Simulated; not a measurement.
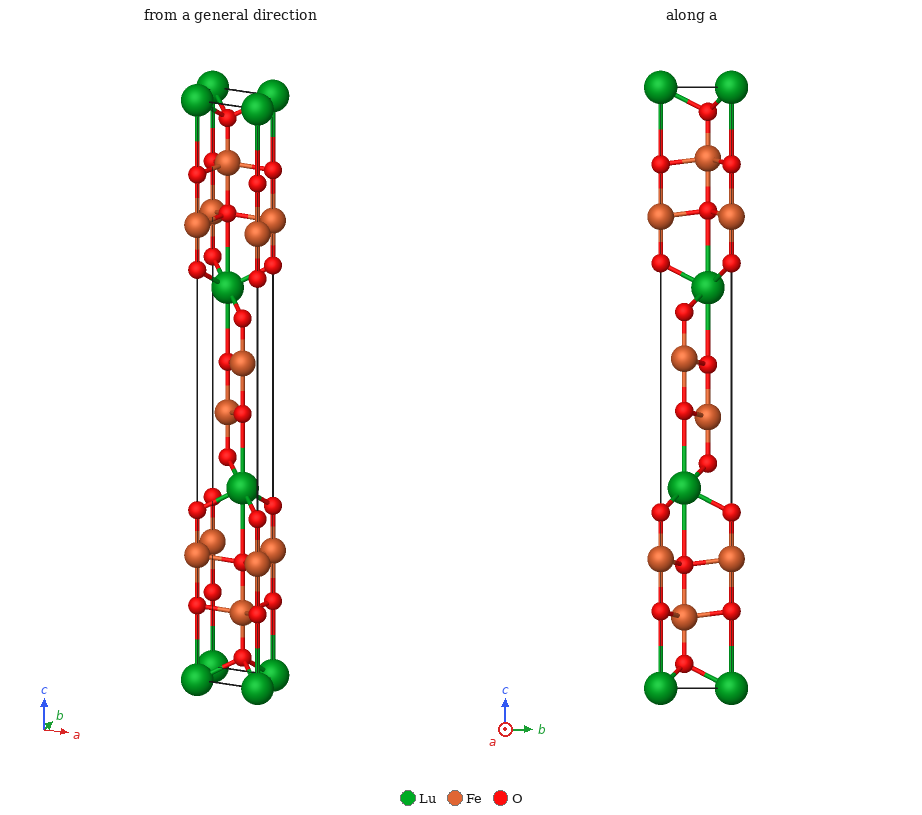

The figure gives a ball-and-stick picture of the atoms, viewed from a general direction and along the a axis. The edges of the conventional unit cell are marked.

Question: What ratio of elements does the structure have?

Answer: LuFe2O4. The cell holds 3 Lu, 6 Fe, 12 O, counting shared atoms by their share.

Question: What are the crystal system and the lattice centring?

Answer: Rhombohedral (trigonal R) lattice; the crystal system is trigonal.

The structure is a structure as deposited in the Crystallography Open Database, scaled to 101.7 % of the listed volume; no relaxation was done. It went into a calculation with the program.

Cost: the run behind this (7 atoms in its input) needed 11 min of wall time on one thread (processor not recorded). The program was a development build.
